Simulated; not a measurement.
## MnSi47 (charge +1): geometry relaxation (part 4 of 4)

Continued. System: MnSi47 (defect cell, 48 atoms in the cell, total charge +1). Method: DFT PBE, scalar-relativistic, plane waves, PAW, spin-polarised; cutoff 420 eV, 2×2×2 k-mesh, Gaussian smearing of 0.02 eV, collinear spins. The structure derives from a Materials Project entry. It belongs to a series of runs on one base structure; here: Mn on a Si site (f), charge +1, atoms relaxed at the host's cell.

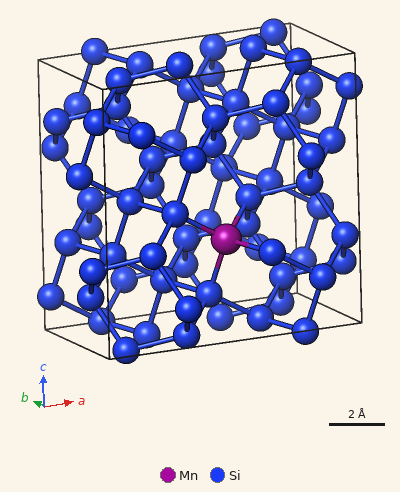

Figure 1. The geometry at step 3 of the log (ball-and-stick view of the cell of the calculation, seen slightly off an axis).

## Trajectory as extended XYZ, continued
```
48
Lattice="-3.8513 -6.6706 6.3650 7.7026 0.0000 6.3650 -3.8513 6.6706 6.3650" Properties=species:S:1:pos:R:3:forces:R:3 step=2 energy=-33785.35448
Mn   -1.9256   -1.1118    6.8176    0.0000   0.0000  -0.1498
Si   -3.8569    2.2089    6.7688   -0.0071   0.0042  -0.0070
Si   -0.0181   -4.4383    6.7757   -0.0043  -0.0046  -0.0223
Si    1.9157   -1.0996    6.7688    0.0072   0.0040  -0.0070
Si    1.9423   -1.1005   13.1408   -0.0018   0.0060  -0.0223
Si   -3.8358   -4.4446    6.7688   -0.0001  -0.0082  -0.0070
Si    0.0015    2.2035    6.7757    0.0061  -0.0015  -0.0223
Si   -0.0015    2.2295   13.1332   -0.0020   0.0102  -0.0150
Si   -1.9301    5.5546    6.7682   -0.0079  -0.0068  -0.0150
Si    3.8572    2.2218    6.7682    0.0098  -0.0034  -0.0150
Si   -1.9256   -1.1118   13.1449    0.0000   0.0000  -0.0418
Si    5.7769   -1.1118    6.7555    0.0000   0.0000  -0.0076
Si    0.0153   -2.2326    9.9563    0.0345  -0.0180  -0.0427
Si   -1.9255    1.1295    9.9563   -0.0016   0.0388  -0.0427
Si    1.9248   -5.5582    9.9457    0.0065   0.0121   0.0033
Si    3.8494   -2.2236    9.9280    0.0301   0.0110  -0.0224
Si   -3.8667   -2.2323    9.9563   -0.0328  -0.0208  -0.0427
Si    1.9274    1.1080    3.5830    0.0048   0.0190   0.0068
Si    1.9280    1.1152    9.9480   -0.0189  -0.0053   0.0068
Si   -5.7811    1.1121    9.9480    0.0141  -0.0137   0.0068
Si   -0.0001    4.4460    9.9457   -0.0137  -0.0005   0.0033
Si   -1.9248    1.1134    3.5629   -0.0055  -0.0316  -0.0224
Si    3.8522    4.4475    9.9457    0.0073  -0.0117   0.0033
Si    0.0010   -2.2251    3.5629   -0.0246   0.0206  -0.0224
Si   -1.9256   -1.1118    9.1990    0.0000   0.0000  -0.0367
Si   -3.8568    2.2172    9.1458    0.0050  -0.0064   0.0090
Si   -0.0014   -4.4501    9.1508    0.0081   0.0005  -0.0040
Si    1.9229   -1.1038    9.1458   -0.0080  -0.0011   0.0090
Si    1.9237   -1.1090   15.5159   -0.0036  -0.0072  -0.0040
Si   -3.8430   -4.4487    9.1458    0.0030   0.0075   0.0090
Si    0.0033    2.2238    9.1508   -0.0045   0.0068  -0.0040
Si   -0.0001    2.2178   15.5113   -0.0131  -0.0040   0.0059
Si   -1.9206    5.5617    9.1463    0.0100  -0.0093   0.0059
Si    3.8463    2.2265    9.1463    0.0031   0.0133   0.0059
Si   -1.9256   -1.1118   15.5181    0.0000   0.0000   0.0040
Si    5.7769   -1.1118    9.1253    0.0000   0.0000   0.0357
Si    0.0097   -2.2226   12.3380   -0.0298   0.0082   0.0318
Si   -1.9313    1.1197   12.3380    0.0078  -0.0299   0.0318
Si    1.9302   -5.5531   12.3194   -0.0067   0.0046   0.0096
Si    3.8548   -2.2230   12.2996   -0.0447  -0.0243   0.1166
Si   -3.8553   -2.2324   12.3380    0.0220   0.0217   0.0318
Si    1.9328    1.1184    5.9615   -0.0175  -0.0203  -0.0043
Si    1.9164    1.1147   12.3265    0.0263  -0.0050  -0.0043
Si   -5.7748    1.1023   12.3265   -0.0088   0.0253  -0.0043
Si   -0.0073    4.4482   12.3194   -0.0006  -0.0081   0.0096
Si   -1.9269    1.1084    5.9346    0.0013   0.0509   0.1166
Si    3.8540    4.4402   12.3194    0.0074   0.0035   0.0096
Si   -0.0022   -2.2207    5.9346    0.0434  -0.0266   0.1166
48
Lattice="-3.8513 -6.6706 6.3650 7.7026 0.0000 6.3650 -3.8513 6.6706 6.3650" Properties=species:S:1:pos:R:3:forces:R:3 step=3 energy=-33785.36844
Mn   -1.9256   -1.1118    6.7649    0.0000   0.0000  -0.0344
Si   -3.8674    2.2226    6.7787    0.0144  -0.0089   0.0013
Si   -0.0099   -4.4567    6.7705   -0.0007   0.0128   0.0024
Si    1.9329   -1.0974    6.7787   -0.0149  -0.0080   0.0013
Si    1.9223   -1.0984   13.1355    0.0114  -0.0058   0.0024
Si   -3.8425   -4.4606    6.7787    0.0005   0.0169   0.0013
Si    0.0133    2.2198    6.7705   -0.0107  -0.0070   0.0024
Si    0.0004    2.2274   13.1332   -0.0165   0.0030   0.0071
Si   -1.9292    5.5572    6.7682    0.0056  -0.0158   0.0071
Si    3.8544    2.2213    6.7682    0.0109   0.0127   0.0071
Si   -1.9256   -1.1118   13.1368    0.0000   0.0000  -0.0002
Si    5.7769   -1.1118    6.7724    0.0000   0.0000  -0.0204
Si    0.0126   -2.2348    9.9360   -0.0033   0.0037   0.0163
Si   -1.9222    1.1283    9.9360   -0.0015  -0.0047   0.0163
Si    1.9273   -5.5601    9.9492    0.0004  -0.0072  -0.0012
Si    3.8527   -2.2274    9.9456   -0.0085  -0.0058   0.0122
Si   -3.8673   -2.2288    9.9360    0.0048   0.0010   0.0163
Si    1.9305    1.1103    3.5831    0.0023  -0.0048   0.0029
Si    1.9245    1.1167    9.9481    0.0030   0.0044   0.0029
Si   -5.7806    1.1083    9.9481   -0.0053   0.0004   0.0029
Si    0.0003    4.4491    9.9492    0.0060   0.0040  -0.0012
Si   -1.9297    1.1125    3.5806   -0.0008   0.0103   0.0122
Si    3.8494    4.4463    9.9492   -0.0065   0.0032  -0.0012
Si    0.0027   -2.2204    3.5806    0.0093  -0.0044   0.0122
Si   -1.9256   -1.1118    9.1534    0.0000   0.0000  -0.0321
Si   -3.8592    2.2237    9.1542   -0.0050   0.0021  -0.0032
Si    0.0037   -4.4563    9.1445    0.0015   0.0013   0.0055
Si    1.9297   -1.1050    9.1542    0.0043   0.0033  -0.0032
Si    1.9158   -1.1104   15.5095    0.0004  -0.0019   0.0055
Si   -3.8475   -4.4540    9.1542    0.0007  -0.0054  -0.0032
Si    0.0061    2.2314    9.1445   -0.0019   0.0006   0.0055
Si    0.0001    2.2172   15.5141    0.0022   0.0059  -0.0051
Si   -1.9202    5.5621    9.1491   -0.0063  -0.0010  -0.0051
Si    3.8457    2.2266    9.1491    0.0040  -0.0049  -0.0051
Si   -1.9256   -1.1118   15.5137    0.0000   0.0000   0.0017
Si    5.7769   -1.1118    9.1459    0.0000   0.0000   0.0071
Si   -0.0017   -2.2274   12.3243   -0.0064   0.0021  -0.0121
Si   -1.9214    1.1122   12.3243    0.0014  -0.0066  -0.0121
Si    1.9237   -5.5589   12.3237    0.0019  -0.0047   0.0026
Si    3.8309   -2.2387   12.3239    0.0009   0.0010   0.0069
Si   -3.8537   -2.2201   12.3243    0.0051   0.0045  -0.0121
Si    1.9333    1.1149    5.9603   -0.0019  -0.0040  -0.0097
Si    1.9191    1.1168   12.3253    0.0044   0.0004  -0.0097
Si   -5.7780    1.1036   12.3253   -0.0025   0.0036  -0.0097
Si    0.0010    4.4454   12.3237    0.0031   0.0040   0.0026
Si   -1.9286    1.1370    5.9589    0.0004  -0.0013   0.0069
Si    3.8522    4.4488   12.3237   -0.0050   0.0007   0.0026
Si    0.0234   -2.2336    5.9589   -0.0013   0.0003   0.0069
48
Lattice="-3.8513 -6.6706 6.3650 7.7026 0.0000 6.3650 -3.8513 6.6706 6.3650" Properties=species:S:1:pos:R:3:forces:R:3 step=4 energy=-33785.36921
Mn   -1.9256   -1.1118    6.7459    0.0000   0.0000  -0.0048
Si   -3.8671    2.2217    6.7805   -0.0050   0.0004   0.0014
Si   -0.0104   -4.4588    6.7727   -0.0001  -0.0001  -0.0026
Si    1.9320   -1.0971    6.7805    0.0028   0.0042   0.0014
Si    1.9207   -1.0968   13.1377    0.0000   0.0001  -0.0026
Si   -3.8418   -4.4599    6.7805    0.0022  -0.0045   0.0014
Si    0.0154    2.2204    6.7727    0.0001  -0.0001  -0.0026
Si   -0.0041    2.2278   13.1334    0.0061   0.0007  -0.0002
Si   -1.9273    5.5532    6.7684   -0.0036   0.0049  -0.0002
Si    3.8570    2.2250    6.7684   -0.0025  -0.0056  -0.0002
Si   -1.9256   -1.1118   13.1368    0.0000   0.0000   0.0043
Si    5.7769   -1.1118    6.7726    0.0000   0.0000   0.0058
Si    0.0100   -2.2314    9.9337    0.0008   0.0000   0.0076
Si   -1.9239    1.1243    9.9337   -0.0004   0.0007   0.0076
Si    1.9276   -5.5608    9.9504    0.0004   0.0042   0.0003
Si    3.8508   -2.2268    9.9480   -0.0034  -0.0021   0.0020
Si   -3.8630   -2.2283    9.9337   -0.0004  -0.0007   0.0076
Si    1.9326    1.1081    3.5843   -0.0041   0.0034  -0.0018
Si    1.9253    1.1196    9.9493   -0.0009  -0.0052  -0.0018
Si   -5.7835    1.1076    9.9493    0.0050   0.0019  -0.0018
Si    0.0007    4.4498    9.9504   -0.0038  -0.0017   0.0003
Si   -1.9283    1.1138    3.5830   -0.0001   0.0040   0.0020
Si    3.8486    4.4464    9.9504    0.0034  -0.0025   0.0003
Si    0.0031   -2.2223    3.5830    0.0035  -0.0019   0.0020
Si   -1.9256   -1.1118    9.1351    0.0000   0.0000  -0.0032
Si   -3.8614    2.2221    9.1555    0.0036   0.0032  -0.0020
Si    0.0045   -4.4551    9.1470    0.0033  -0.0040  -0.0014
Si    1.9295   -1.1023    9.1555    0.0010  -0.0047  -0.0020
Si    1.9164   -1.1116   15.5121   -0.0051  -0.0009  -0.0014
Si   -3.8450   -4.4552    9.1555   -0.0045   0.0015  -0.0020
Si    0.0047    2.2315    9.1470    0.0018   0.0049  -0.0014
Si   -0.0012    2.2187   15.5142   -0.0019  -0.0039  -0.0017
Si   -1.9208    5.5602    9.1491    0.0043   0.0003  -0.0017
Si    3.8477    2.2270    9.1491   -0.0024   0.0036  -0.0017
Si   -1.9256   -1.1118   15.5139    0.0000   0.0000  -0.0020
Si    5.7769   -1.1118    9.1483    0.0000   0.0000   0.0004
Si   -0.0025   -2.2247   12.3214   -0.0036   0.0004  -0.0008
Si   -1.9234    1.1102   12.3214    0.0015  -0.0033  -0.0008
Si    1.9248   -5.5588   12.3251   -0.0008  -0.0008   0.0002
Si    3.8256   -2.2399   12.3256    0.0066   0.0031   0.0001
Si   -3.8511   -2.2208   12.3214    0.0021   0.0029  -0.0008
Si    1.9356    1.1153    5.9612   -0.0050  -0.0046  -0.0012
Si    1.9176    1.1186   12.3262    0.0065  -0.0020  -0.0012
Si   -5.7788    1.1014   12.3262   -0.0015   0.0066  -0.0012
Si    0.0003    4.4463   12.3251    0.0011  -0.0003   0.0002
Si   -1.9270    1.1422    5.9606   -0.0006  -0.0072   0.0001
Si    3.8518    4.4477   12.3251   -0.0003   0.0011   0.0002
Si    0.0271   -2.2376    5.9606   -0.0060   0.0042   0.0001
```

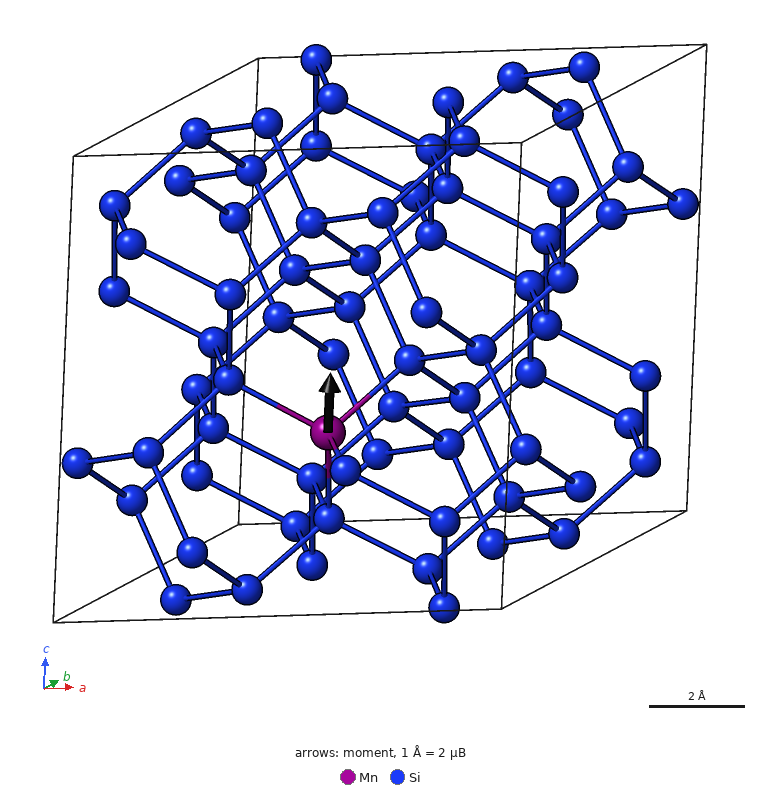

Figure 2. Magnetic moments of the sites as black arrows (ball-and-stick view of the cell of the calculation, seen slightly off an axis); small moments hardly show. The run is collinear, so the axis drawn is arbitrary. Site moments: Mn1 (2.59 μB); Si25, Si40, Si46, Si48 (−0.07 μB). They are counted near the atoms and needn't add up to the moment of the cell. Atoms are counted from 1 in the order of the input.

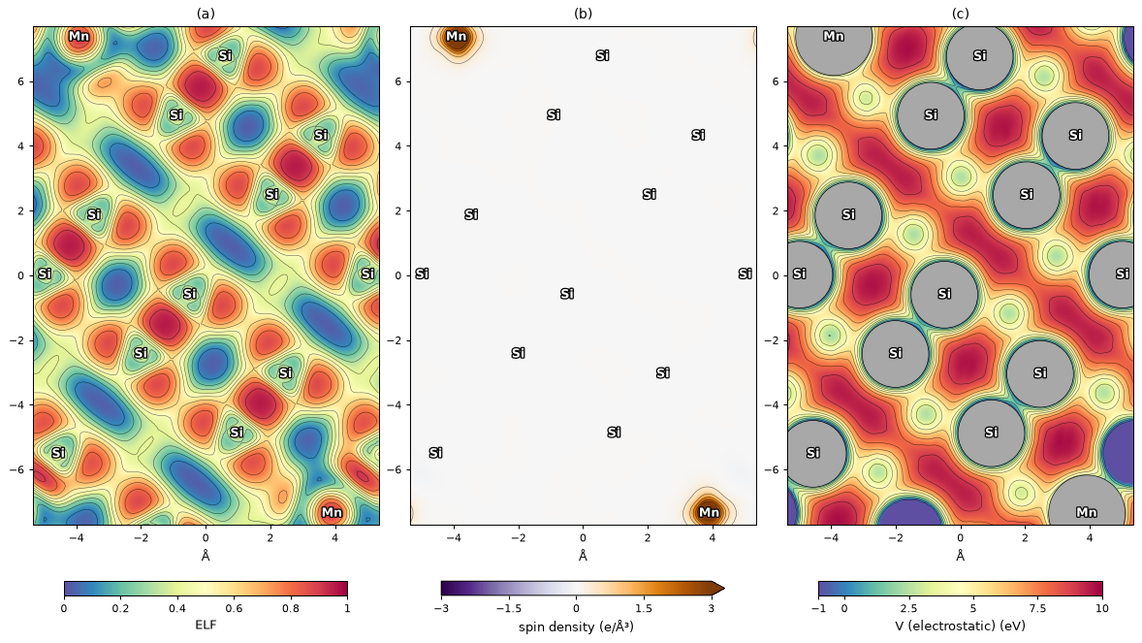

Figure 3. (a) electron localisation function; (b) spin density; (c) electrostatic potential (local pseudopotential plus Hartree) felt by an electron on the (011̄) plane of the calculation cell. Grey discs, where drawn, cover atomic cores. Si–Si (2.38 Å): the ELF peaks at about 0.95 between the atoms, which marks localised, shared-pair bonding. The strong features right at Mn lie inside the PAW spheres (semicore, d or f shells) and say nothing about bonding. The largest spin moments sit on Mn: +2.6 μB in one cell of 48 atoms: a single local moment. The cell of the calculation (48 atoms) carries 2.0 μB net. Outside the cores the potential energy rises away from the atoms and is highest about 2.2 Å from the nearest atoms; outside the discs it spans about 10 eV, and its zero is arbitrary. In a PAW calculation such maps are meaningful between the atoms, not at the nuclei.

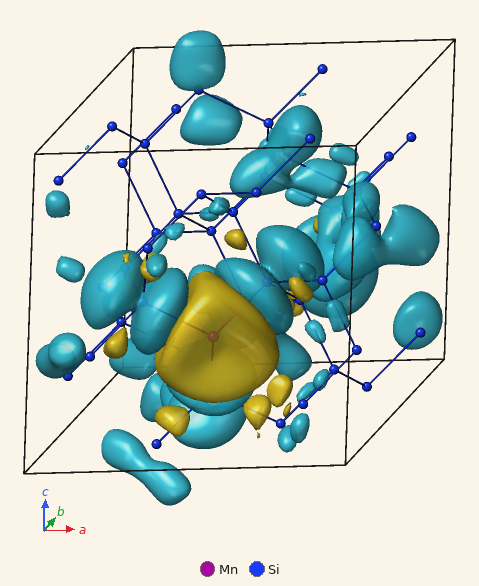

Figure 4. Isosurfaces of the spin density (up minus down) at +0.002 (yellow) and −0.002 e/Å³ (cyan), seen slightly off an axis. Sticks mark near contacts. The outline is the calculation cell. The largest spin moments sit on Mn: +2.6 μB in one cell of 48 atoms: a single local moment. The cell of the calculation (48 atoms) carries 2.0 μB net.

## Summary

| quantity | value |
| --- | --- |
| outcome | converged |
| electrons treated | 202 |
| free energy | −33785.3692 eV |
| Fermi energy | 5.980 eV |
| gap on the k-point mesh | 0.34 eV |
| net moment of the cell | 2.00 μB |
| integrated absolute moment | 3.84 μB |
| final volume | 981.12 Å³ |
| largest force (length of the vector) at the end | 0.008 eV/Å |
| wall time | 84 s (CPU time 5.1 min) |
| peak memory | 3 GiB |
